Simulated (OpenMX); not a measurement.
# Energy of Mo along an even scaling of the cell

System: Mo (Im-3m, 1 atom in the cell).
Method: Kohn-Sham DFT of a periodic cell, PBE, OpenMX 2013 PBE set, no spin polarisation (OpenMX 3.8.5).

The 7 runs differ only in the geometry, by an even scaling of the cell at fixed fractional positions. The structure derives from a Materials Project entry.

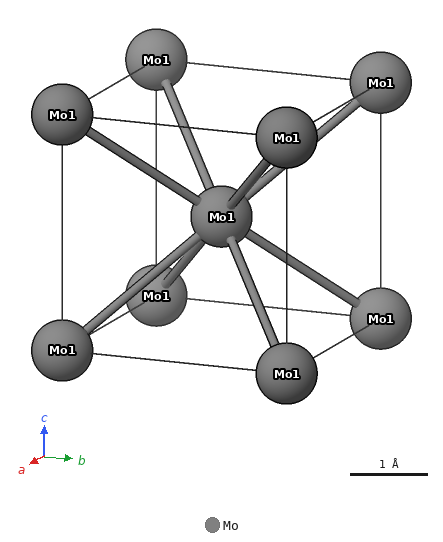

Figure 1. The structure of run 4 (ball-and-stick view of the cell 2 times as large as that of the calculation, set on its symmetry axes, seen slightly off an axis; atoms are numbered from 1 in the order of the input).

**Input of run 4**
```
System.CurrrentDirectory             ./
System.Name                          Mo
DATA.PATH                            ./DFT_DATA13
level.of.stdout                      1
level.of.fileout                     0
Species.Number                       1
<Definition.of.Atomic.Species
  Mo  Mo7.0-s3p2d2f1         Mo_PBE13
Definition.of.Atomic.Species>

Atoms.Number                         1
Atoms.SpeciesAndCoordinates.Unit     FRAC
<Atoms.SpeciesAndCoordinates
    1  Mo    0.0000000000    0.0000000000    0.0000000000   7.000  7.000
Atoms.SpeciesAndCoordinates>

Atoms.UnitVectors.Unit               Ang
<Atoms.UnitVectors
    -1.5838089719    1.5838089719    1.5838089719
     1.5838089719   -1.5838089719    1.5838089719
     1.5838089719    1.5838089719   -1.5838089719
Atoms.UnitVectors>

scf.XcType                           GGA-PBE
scf.SpinPolarization                 off
scf.ElectronicTemperature            580.226
scf.energycutoff                     400.0
scf.maxIter                          100
scf.EigenvalueSolver                 band
scf.Kgrid                            13 13 13
scf.Mixing.Type                      rmm-diisk
scf.Init.Mixing.Weight               0.05
scf.Min.Mixing.Weight                0.001
scf.Max.Mixing.Weight                0.3
scf.Mixing.History                   25
scf.Mixing.StartPulay                8
scf.criterion                        1.0e-8
scf.stress.tensor                    on
MD.Type                              nomd
Band.dispersion                      on
Band.Nkpath                          6
<Band.kpath
   13   0.000000  0.000000  0.000000    0.500000 -0.500000  0.500000  G H
    9   0.500000 -0.500000  0.500000    0.000000  0.000000  0.500000  H N
    9   0.000000  0.000000  0.500000    0.000000  0.000000  0.000000  N G
   11   0.000000  0.000000  0.000000    0.250000  0.250000  0.250000  G P
   11   0.250000  0.250000  0.250000    0.500000 -0.500000  0.500000  P H
    6   0.250000  0.250000  0.250000    0.000000  0.000000  0.500000  P N
Band.kpath>
```

Command:
```bash
openmx Mo.dat -nt 1 > Mo.std
```

Lattice vectors (Å) and fractional positions of run 4:
```
  -1.583809    1.583809    1.583809
   1.583809   -1.583809    1.583809
   1.583809    1.583809   -1.583809
Mo  0.000000  0.000000  0.000000
```

Run 6 has the same physical settings and fractional positions; its lattice vectors (Å) are:
```
  -1.604651    1.604651    1.604651
   1.604651   -1.604651    1.604651
   1.604651    1.604651   -1.604651
```

**Results, with one run withheld**

```csv
run,volume per atom (Å³),"free energy per atom, from the lowest run given (meV)"
1,14.938,40.72
2,15.256,14.75
3,15.574,1.59
4,15.892,0.00
5,16.209,8.29
6,16.527,?
7,16.845,51.72
```

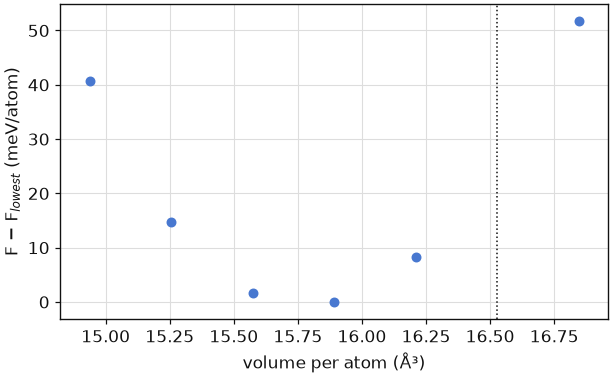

Figure 2. Free energy per atom of the runs given; the dotted line marks run 6.

Estimate the energy of run 6 from the others.

A cubic polynomial in V^(−2/3) (the Birch–Murnaghan form), fitted to the 6 runs given, misses them by at most 0.10 meV per atom. With x = V^(−2/3) − 0.15905 Å⁻², it reads F = −0.70047 + 272.37 x + 1.164e+06 x² + 2.1002e+06 x³ (meV per atom). At run 6 it gives 25.95 meV per atom, and the run itself gives 25.83. The fit has its minimum at 15.783 Å³ per atom, where V d²F/dV² gives 265 GPa: the bulk modulus at this level, since symmetry fixes the shape and the positions.

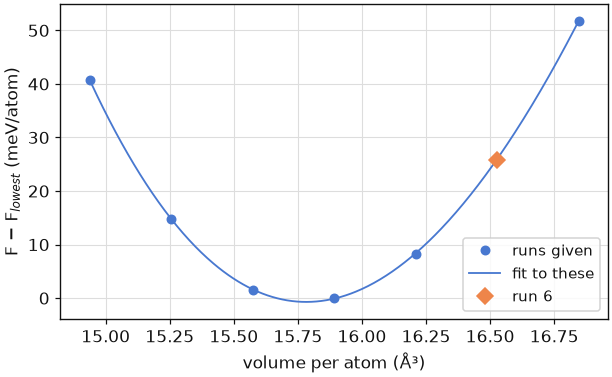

Figure 3. The fit and the withheld run.

**Some lines of the output (run 6)**
```
[...]
  Cell_Volume =    111.531677516964 (Bohr^3)
        Total energy (Hartree) at MD = 1
   kloop=0
   kloop=1
   kloop=1098
```

Notes: With a small basis of atomic orbitals these values can differ much from converged plane-wave results.

Wall time of the runs: PBE single point (6 runs), 76 to 81 s each; PBE band structure, 85 s. They ran on one thread of Arm Neoverse V2. Each time covers all that its run computed. The hosts were shared with other jobs, which can slow a run.
